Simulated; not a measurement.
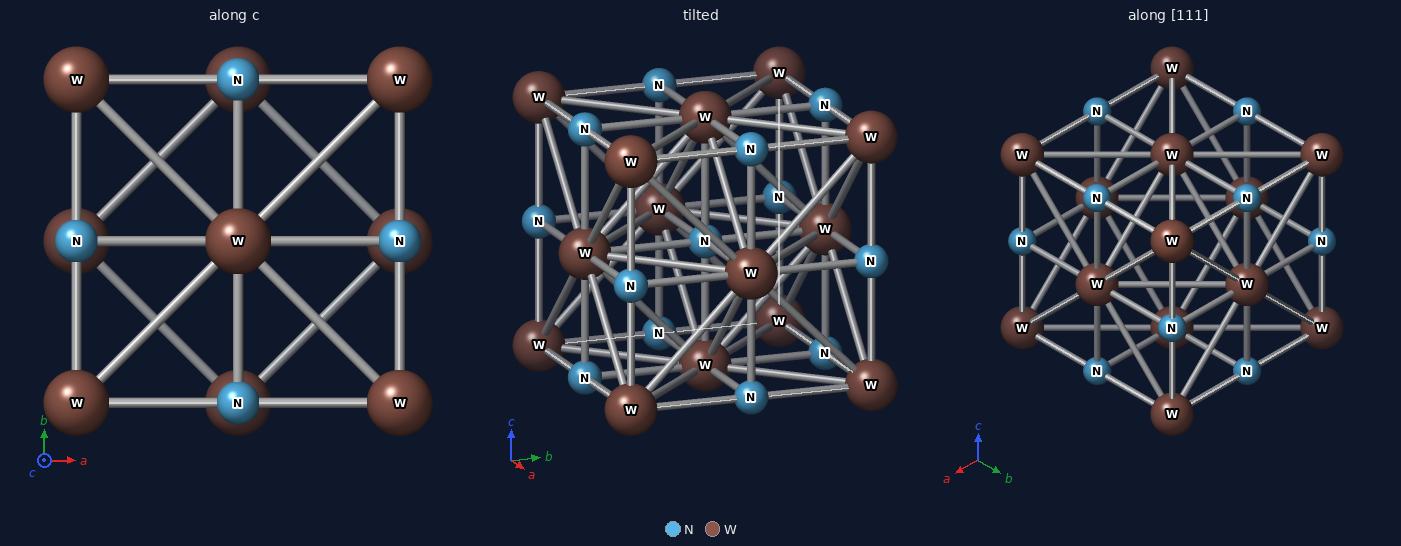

The structure above is drawn in ball-and-stick style and viewed along the c axis, slightly off an axis and along [111]. One conventional unit cell is framed, with atoms on its boundary repeated.

**What is the formula unit?**

WN. The cell holds 4 W, 4 N, counting shared atoms by their share.

**Give the crystal system and centring.**

Face-centred cubic.

**Which of the 230 space groups is it?**

Fm-3m (No. 225), with N on 4b and W on 4a.

**Identify the structure type.**

Rock salt (NaCl type).

**Which atoms are bonded to N?**

Each N has six W in an octahedral arrangement.

**Describe the bonded network.**

The bonds build a three-dimensional framework.

Provenance: a structure as deposited in the Crystallography Open Database, scaled to 97.2 % of the listed volume; not relaxed. It was run through an electronic-structure code as a DFT input.

At this level of theory the cell isn't at rest (compressed, at 86 GPa), so its distances can differ from those at equilibrium, the more so the softer the solid.

Time and hardware: the run behind this (4 atoms in its input) took 50 s (wall time) on 2 threads (processor not recorded). The program was a development build.
